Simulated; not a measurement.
**Run report: Ga15SbP16, geometry relaxation (part 2 of 2)**

Ga15SbP16 (defect cell, 32 atoms in the cell); DFT PBE, scalar-relativistic, plane waves, PAW, no spin polarisation; cutoff 420 eV, 2×2×2 k-mesh, Gaussian smearing of 0.01 eV. The structure derives from a Materials Project entry. It belongs to a series of runs on one base structure; here: Sb on a Ga site (a), charge +0, atoms relaxed at the host's cell.

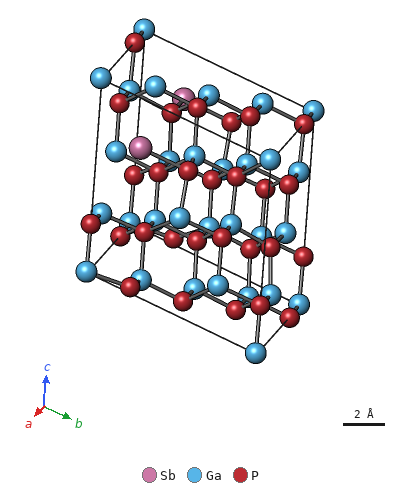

*The geometry at step 3 of the log (ball-and-stick view of the cell of the calculation, seen slightly off an axis).*

Output, continued
```
  k-point 0: bands = ["-21.7549", "-21.7549", "-21.7549", "-21.7448", "-21.7448", "-7.6394", "-7.6279", "-7.6279", "-7.6279", "-7.6216", "-7.6216", "-7.6216", "-7.6210", "-7.6210", "-7.6190", "-7.6190", "-7.6190", "-7.5786", "-7.5745", "-7.5745", "-7.5745", "-7.5298", "-7.5298", "-7.5298", "-7.5283", "-7.5283", "-7.5283", "-7.5276", "-7.5276", "-7.5163", "-7.5163", "-7.5120", "-7.5120", "-7.5120", "-7.5084", "-7.5084", "-7.5084", "-7.5024", "-7.5024", "-7.5024",
      "-7.5022", "-7.4741", "-7.4712", "-7.4712", "-7.4712", "-7.4674", "-7.4674", "-7.4672", "-7.4672", "-7.4672", "-7.4662", "-7.4662", "-7.4662", "-7.4588", "-7.4588", "-7.4575", "-7.4575", "-7.4575", "-7.4517", "-7.4517", "-7.4517", "-7.4473", "-7.4473", "-7.4473", "-7.4469", "-7.4462", "-7.4395", "-7.4395", "-7.4395", "-7.4361", "-7.4361", "-7.4361", "-7.4357", "-7.4357", "-7.3790", "-7.3790", "-7.3790", "-7.3686", "-7.3686", "-7.3686",
      "-4.7897", "-4.6765", "-4.6765", "-4.6765", "-3.3034", "-3.1698", "-3.1698", "-3.1698", "-3.0933", "-3.0933", "-3.0933", "-3.0917", "-3.0917", "-3.0519", "-3.0519", "-3.0519", "-0.7793", "0.8342", "0.8342", "0.8347", "0.8347", "0.8347", "0.8679", "0.8679", "0.8679", "0.9546", "0.9546", "0.9546", "2.8832", "3.0815", "3.0815", "3.0815", "3.5692", "3.5692", "3.5692", "3.6964", "3.6980", "3.6980", "3.6980", "3.8028",
      "3.8028", "3.8028", "3.8417", "3.8417", "4.8373", "4.8373", "4.8373", "4.8780", "4.8780", "4.8780", "4.8957", "4.9020", "4.9020", "5.0387", "5.0387", "5.0387", "6.2313", "6.2313", "6.2313", "6.2373", "6.2373", "6.2726", "6.2726", "6.2726", "7.7677", "8.8272", "8.8272", "8.8272", "9.0644", "9.0644", "9.0644", "9.1050", "9.2900", "9.2900", "9.2900", "9.3410", "9.3410", "9.3410", "9.6086", "9.6086",
      "11.0279", "11.0279", "11.0279", "11.2519", "11.6054", "11.6054", "11.6054", "11.6321", "11.6321", "11.6753", "11.6753", "11.6753", "11.6778", "11.6778", "11.7975", "11.7975", "11.7975"]
  k-point 1: bands = ["-21.7549", "-21.7549", "-21.7549", "-21.7448", "-21.7448", "-7.6373", "-7.6372", "-7.6372", "-7.6287", "-7.6231", "-7.6214", "-7.6214", "-7.6202", "-7.6129", "-7.6079", "-7.6079", "-7.6076", "-7.6031", "-7.5828", "-7.5828", "-7.5540", "-7.5338", "-7.5338", "-7.5299", "-7.5287", "-7.5255", "-7.5255", "-7.5221", "-7.5211", "-7.5209", "-7.5209", "-7.5192", "-7.5166", "-7.5166", "-7.5164", "-7.5131", "-7.5032", "-7.4997", "-7.4977", "-7.4977",
      "-7.4885", "-7.4787", "-7.4767", "-7.4726", "-7.4718", "-7.4718", "-7.4718", "-7.4695", "-7.4695", "-7.4654", "-7.4654", "-7.4608", "-7.4601", "-7.4593", "-7.4554", "-7.4551", "-7.4551", "-7.4534", "-7.4527", "-7.4527", "-7.4521", "-7.4521", "-7.4471", "-7.4465", "-7.4433", "-7.4418", "-7.4418", "-7.4412", "-7.4403", "-7.4375", "-7.4375", "-7.4363", "-7.4363", "-7.4338", "-7.3797", "-7.3792", "-7.3786", "-7.3692", "-7.3685", "-7.3683",
      "-5.1978", "-4.3057", "-4.2157", "-4.2157", "-4.1926", "-3.6214", "-3.5342", "-3.4918", "-3.4918", "-3.3243", "-2.8862", "-2.8485", "-2.8485", "-2.8450", "-2.4892", "-2.4892", "-0.8960", "0.3382", "0.4799", "0.7483", "0.7529", "0.7529", "0.8408", "0.8811", "0.9035", "0.9035", "1.3101", "2.4298", "2.5895", "2.6097", "2.6097", "3.0580", "3.0580", "3.1241", "3.1677", "3.7126", "3.8520", "3.8520", "3.9006", "4.4322",
      "4.4322", "4.4638", "4.5497", "4.5613", "4.5613", "4.5894", "4.6285", "4.6285", "4.6400", "4.6473", "4.7441", "4.7441", "4.7599", "5.2930", "5.6037", "5.6348", "5.6348", "5.6795", "5.6988", "5.7764", "5.7764", "5.8876", "6.2693", "6.2693", "7.9924", "8.5313", "9.3148", "9.3148", "9.3375", "9.4240", "9.4838", "9.4838", "9.6801", "9.8648", "9.8912", "9.9253", "9.9253", "10.0153", "10.1880", "10.2049",
      "10.3379", "10.4293", "10.4293", "10.6702", "10.7385", "10.7385", "10.7964", "10.9441", "11.1871", "11.3397", "11.3397", "11.6749", "11.6749", "11.6760", "11.8797", "11.8797", "11.9583"]
--- Relaxed structure (5 steps of the walk, 5 accepted, 0 SCFs on fresh bases) ---
  F+E_penalty+E_count = -75331.47545921 eV   max|allowed force component| = 7.102e-3 eV/Å
  atoms:
    - { symbol: Sb, position: [0.0, 0.24999999999999997, 0.7499999999999999] }
    - { symbol: Ga, position: [0.7455517277897692, 0.24999999999999997, 1.0030363412472914] }
    - { symbol: Ga, position: [0.49999999999999994, 0.24999999999999997, 0.24999999999999997] }
    - { symbol: Ga, position: [0.25303634124729146, -0.004448272210230697, 0.75] }
    - { symbol: Ga, position: [0.2530363412472914, 0.24999999999999997, 0.49555172778976925] }
    - { symbol: Ga, position: [1.0, 0.9955517277897692, 1.0030363412472916] }
    - { symbol: Ga, position: [0.7469636587527084, -0.0030363412472914075, 0.24251538654247784] }
    - { symbol: Ga, position: [0.49999999999999994, 0.7499999999999999, 0.7499999999999999] }
    - { symbol: Ga, position: [0.4925153865424778, -0.0030363412472914257, 0.4969636587527085] }
    - { symbol: Ga, position: [0.2544482722102307, 0.757484613457522, 1.0044482722102306] }
    - { symbol: Ga, position: [0.0, 0.7499999999999999, 0.24999999999999997] }
    - { symbol: Ga, position: [0.7455517277897692, 0.5030363412472914, 0.7499999999999999] }
    - { symbol: Ga, position: [0.7469636587527084, 0.7425153865424778, 0.49696365875270854] }
    - { symbol: Ga, position: [0.5074846134575222, 0.5044482722102306, 1.0044482722102306] }
    - { symbol: Ga, position: [0.2544482722102307, 0.5044482722102306, 0.2574846134575221] }
    - { symbol: Ga, position: [1.3010426069826053e-18, 0.5030363412472915, 0.4955517277897693] }
    - { symbol: P, position: [1.3877787807814457e-17, 0.5289253828829702, 0.7499999999999999] }
    - { symbol: P, position: [0.7534180473161756, 0.5016744069214982, 0.001674406921498256] }
    - { symbol: P, position: [0.4982563596053225, 0.4965819526838242, 0.24825635960532252] }
    - { symbol: P, position: [0.2789253828829702, 0.25, 0.7499999999999999] }
    - { symbol: P, position: [0.25167440692149823, 0.5016744069214982, 0.5034180473161756] }
    - { symbol: P, position: [-2.7755575615628914e-17, 0.24999999999999997, 0.028925382882970252] }
    - { symbol: P, position: [0.7483255930785018, 0.24999999999999997, 0.25174364039467745] }
    - { symbol: P, position: [0.5017436403946773, -0.001674406921498256, 0.7499999999999999] }
    - { symbol: P, position: [0.5017436403946774, 0.24999999999999997, 0.49832559307850177] }
    - { symbol: P, position: [0.25167440692149823, 0.003418047316175704, 0.001674406921498256] }
    - { symbol: P, position: [0.0, -0.001674406921498256, 0.25174364039467745] }
    - { symbol: P, position: [0.7483255930785018, 0.7517436403946773, 0.7499999999999999] }
    - { symbol: P, position: [0.7210746171170297, -0.028925382882970252, 0.47107461711702975] }
    - { symbol: P, position: [0.4982563596053225, 0.7482563596053224, -0.003418047316175704] }
    - { symbol: P, position: [0.24658195268382427, 0.7482563596053224, 0.2482563596053225] }
    - { symbol: P, position: [0.0, 0.7517436403946773, 0.4983255930785017] }
```

Trajectory as extended XYZ (Å, eV, eV/Å), 3 of the 5 frames kept, from step=1 to step=5
```
32
Lattice="-5.5051 5.5051 -5.5051 5.5051 -5.5051 -5.5051 -5.5051 -5.5051 5.5051" Properties=species:S:1:pos:R:3:forces:R:3 step=1 energy=-75330.19173
Sb   -2.7526   -5.5051    2.7526    0.0000   0.0000   0.0000
Ga   -8.2577   -2.7526    0.0000    0.1866  -0.1450   0.1450
Ga   -2.7526    0.0000   -2.7526    0.0000   0.0000   0.0000
Ga   -5.5051   -2.7526    2.7526   -0.1450   0.1450   0.1866
Ga   -2.7526   -2.7526    0.0000    0.1866   0.1450  -0.1450
Ga   -5.5051   -5.5051   -5.5051   -0.1450   0.1866   0.1450
Ga   -5.5051    2.7526   -2.7526    0.1450   0.1450  -0.1866
Ga   -2.7526   -5.5051   -2.7526    0.0000   0.0000   0.0000
Ga   -5.5051    0.0000    0.0000    0.1450  -0.1866   0.1450
Ga   -2.7526   -8.2577    0.0000   -0.1866  -0.1450  -0.1450
Ga    2.7526   -5.5051   -2.7526    0.0000   0.0000   0.0000
Ga   -5.5051   -2.7526   -2.7526    0.1450  -0.1450   0.1866
Ga   -2.7526   -2.7526   -5.5051   -0.1866   0.1450   0.1450
Ga   -5.5051   -5.5051    0.0000   -0.1450  -0.1866  -0.1450
Ga    0.0000   -2.7526   -2.7526   -0.1450  -0.1450  -0.1866
Ga    0.0000   -5.5051    0.0000    0.1450   0.1866  -0.1450
P    -1.3763   -6.8814    1.3763    1.2864  -1.2864  -1.2864
P    -1.3763    1.3763   -6.8814   -0.0018   0.0823  -0.0018
P    -1.3763   -1.3763   -4.1288    0.0823   0.0018   0.0018
P    -4.1288   -4.1288    1.3763   -1.2864   1.2864  -1.2864
P    -1.3763   -4.1288   -1.3763   -0.0018  -0.0018   0.0823
P     1.3763   -1.3763   -1.3763   -1.2864  -1.2864   1.2864
P    -4.1288    1.3763   -4.1288   -0.0823  -0.0018   0.0018
P    -6.8814   -1.3763    1.3763   -0.0018   0.0018  -0.0823
P    -4.1288   -1.3763   -1.3763   -0.0823   0.0018  -0.0018
P    -1.3763    1.3763   -1.3763    0.0823  -0.0018  -0.0018
P    -1.3763   -1.3763    1.3763   -0.0018  -0.0823   0.0018
P    -4.1288   -4.1288   -4.1288    0.0018  -0.0018  -0.0823
P    -6.8814    1.3763   -1.3763    1.2864   1.2864   1.2864
P     1.3763   -1.3763   -6.8814    0.0018   0.0018   0.0823
P     1.3763   -4.1288   -4.1288    0.0018   0.0823   0.0018
P     1.3763   -6.8814   -1.3763    0.0018  -0.0823  -0.0018
32
Lattice="-5.5051 5.5051 -5.5051 5.5051 -5.5051 -5.5051 -5.5051 -5.5051 5.5051" Properties=species:S:1:pos:R:3:forces:R:3 step=3 energy=-75331.45869
Sb   -2.7526   -5.5051    2.7526    0.0000   0.0000   0.0000
Ga   -8.2417   -2.8022    0.0496   -0.0730   0.0777  -0.0777
Ga   -2.7526    0.0000   -2.7526    0.0000   0.0000   0.0000
Ga   -5.5547   -2.7030    2.7685    0.0777  -0.0777  -0.0730
Ga   -2.7366   -2.7030   -0.0496   -0.0730  -0.0777   0.0777
Ga   -5.5547   -5.4891   -5.4555    0.0777  -0.0730  -0.0777
Ga   -5.4555    2.8022   -2.7685   -0.0777  -0.0777   0.0730
Ga   -2.7526   -5.5051   -2.7526    0.0000   0.0000   0.0000
Ga   -5.4555   -0.0160    0.0496   -0.0777   0.0730  -0.0777
Ga   -2.7685   -8.3073   -0.0496    0.0730   0.0777   0.0777
Ga    2.7526   -5.5051   -2.7526    0.0000   0.0000   0.0000
Ga   -5.4555   -2.8022   -2.7366   -0.0777   0.0777  -0.0730
Ga   -2.7685   -2.7030   -5.4555    0.0730  -0.0777  -0.0777
Ga   -5.5547   -5.5211   -0.0496    0.0777   0.0730   0.0777
Ga   -0.0496   -2.8022   -2.7685    0.0777   0.0777   0.0730
Ga    0.0496   -5.4891   -0.0496   -0.0777  -0.0730   0.0777
P    -1.2060   -7.0517    1.2060   -0.0652   0.0652   0.0652
P    -1.3933    1.3773   -6.8984   -0.0381  -0.0391  -0.0381
P    -1.3752   -1.3593   -4.1119   -0.0391   0.0381   0.0381
P    -4.2992   -3.9585    1.2060    0.0652  -0.0652   0.0652
P    -1.3933   -4.1458   -1.3752   -0.0381  -0.0381  -0.0391
P     1.2060   -1.5466   -1.2060    0.0652   0.0652  -0.0652
P    -4.1299    1.3593   -4.1119    0.0391  -0.0381   0.0381
P    -6.8984   -1.3593    1.3752   -0.0381   0.0381   0.0391
P    -4.1299   -1.3593   -1.3933    0.0391   0.0381  -0.0381
P    -1.3752    1.3593   -1.3933   -0.0391  -0.0381  -0.0381
P    -1.3933   -1.3773    1.3933   -0.0381   0.0391   0.0381
P    -4.1119   -4.1458   -4.1299    0.0381  -0.0381   0.0391
P    -6.7111    1.5466   -1.2060   -0.0652  -0.0652  -0.0652
P     1.3933   -1.3593   -6.8804    0.0381   0.0381  -0.0391
P     1.3933   -4.1278   -4.1119    0.0381  -0.0391   0.0381
P     1.3933   -6.8824   -1.3933    0.0381   0.0391  -0.0381
32
Lattice="-5.5051 5.5051 -5.5051 5.5051 -5.5051 -5.5051 -5.5051 -5.5051 5.5051" Properties=species:S:1:pos:R:3:forces:R:3 step=5 energy=-75331.47546
Sb   -2.7526   -5.5051    2.7526    0.0000   0.0000   0.0000
Ga   -8.2499   -2.7938    0.0412    0.0012   0.0006  -0.0006
Ga   -2.7526    0.0000   -2.7526    0.0000   0.0000   0.0000
Ga   -5.5463   -2.7114    2.7603    0.0006  -0.0006   0.0012
Ga   -2.7448   -2.7114   -0.0412    0.0012  -0.0006   0.0006
Ga   -5.5463   -5.4973   -5.4639    0.0006   0.0012  -0.0006
Ga   -5.4639    2.7938   -2.7603   -0.0006  -0.0006  -0.0012
Ga   -2.7526   -5.5051   -2.7526    0.0000   0.0000   0.0000
Ga   -5.4639   -0.0078    0.0412   -0.0006  -0.0012  -0.0006
Ga   -2.7603   -8.2989   -0.0412   -0.0012   0.0006   0.0006
Ga    2.7526   -5.5051   -2.7526    0.0000   0.0000   0.0000
Ga   -5.4639   -2.7938   -2.7448   -0.0006   0.0006   0.0012
Ga   -2.7603   -2.7114   -5.4639   -0.0012  -0.0006  -0.0006
Ga   -5.5463   -5.5129   -0.0412    0.0006  -0.0012   0.0006
Ga   -0.0412   -2.7938   -2.7603    0.0006   0.0006  -0.0012
Ga    0.0412   -5.4973   -0.0412   -0.0006   0.0012   0.0006
P    -1.2170   -7.0406    1.2170   -0.0002   0.0002   0.0002
P    -1.3951    1.3767   -6.9002    0.0020   0.0071   0.0020
P    -1.3759   -1.3575   -4.1100    0.0071  -0.0020  -0.0020
P    -4.2881   -3.9696    1.2170    0.0002  -0.0002   0.0002
P    -1.3951   -4.1477   -1.3759    0.0020   0.0020   0.0071
P     1.2170   -1.5355   -1.2170    0.0002   0.0002  -0.0002
P    -4.1292    1.3575   -4.1100   -0.0071   0.0020  -0.0020
P    -6.9002   -1.3575    1.3759    0.0020  -0.0020  -0.0071
P    -4.1292   -1.3575   -1.3951   -0.0071  -0.0020   0.0020
P    -1.3759    1.3575   -1.3951    0.0071   0.0020   0.0020
P    -1.3951   -1.3767    1.3951    0.0020  -0.0071  -0.0020
P    -4.1100   -4.1477   -4.1292   -0.0020   0.0020  -0.0071
P    -6.7222    1.5355   -1.2170   -0.0002  -0.0002  -0.0002
P     1.3951   -1.3575   -6.8810   -0.0020  -0.0020   0.0071
P     1.3951   -4.1285   -4.1100   -0.0020   0.0071  -0.0020
P     1.3951   -6.8818   -1.3951   -0.0020  -0.0071   0.0020
```

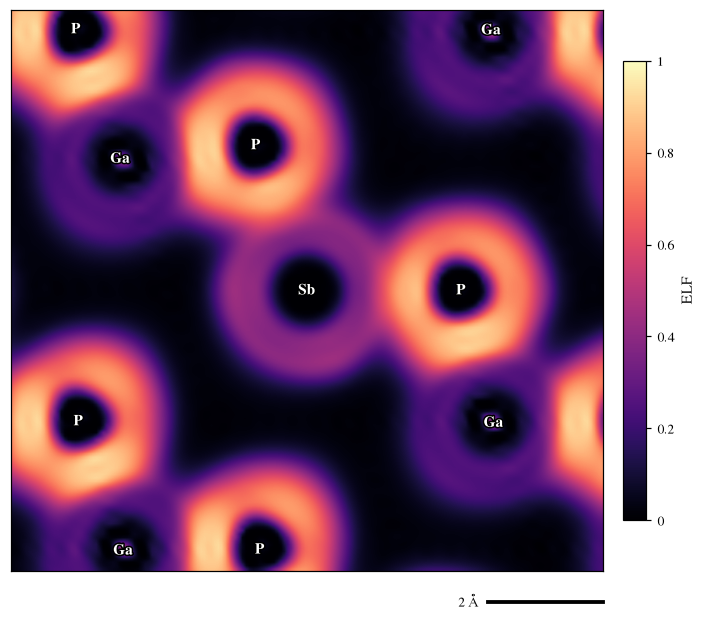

*ELF on the (001) plane of the calculation cell.*

Ga–P (2.36 Å): the ELF is about 0.75 at the midpoint. Sb–P (2.66 Å): the ELF is about 0.65 at the midpoint. Core electrons are frozen (PAW), so the fields are smoothed inside the atomic spheres.

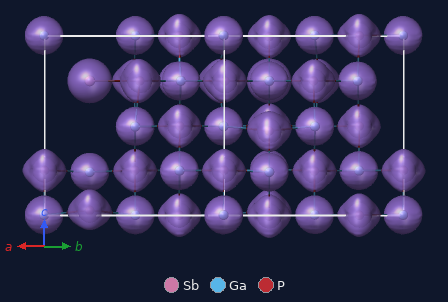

*Isosurface of the valence charge density (pseudo) at 0.6 e/Å³ (purple), seen along [110]. Sticks mark near contacts. The outline is the calculation cell.*

At this value the density breaks into separate islands; it holds about 60 % of the electrons treated as valence (semicore included). It is pinched off along the Ga–P (2.36 Å) and Sb–P (2.66 Å) contacts. On the grid the lowest density along these lines, outside the cores, is 0.51 e/Å³ (Ga–P, 2.36 Å) and 0.43 e/Å³ (Sb–P, 2.66 Å).

Key numbers

| quantity | value |
| --- | --- |
| outcome | converged |
| electrons treated | 290 |
| free energy | −75331.4755 eV |
| Fermi energy | 8.262 eV |
| gap on the k-point mesh | 0.54 eV |
| final volume | 667.36 Å³ |
| largest force (length of the vector) at the end | 0.008 eV/Å |
| hardware | 4 threads of Intel Xeon @ 2.50GHz (Skylake/Cascade Lake), 192 GiB of memory available, shared host |
| wall time | 91 s (CPU time 5.7 min) |
| peak memory | 1.5 GiB |
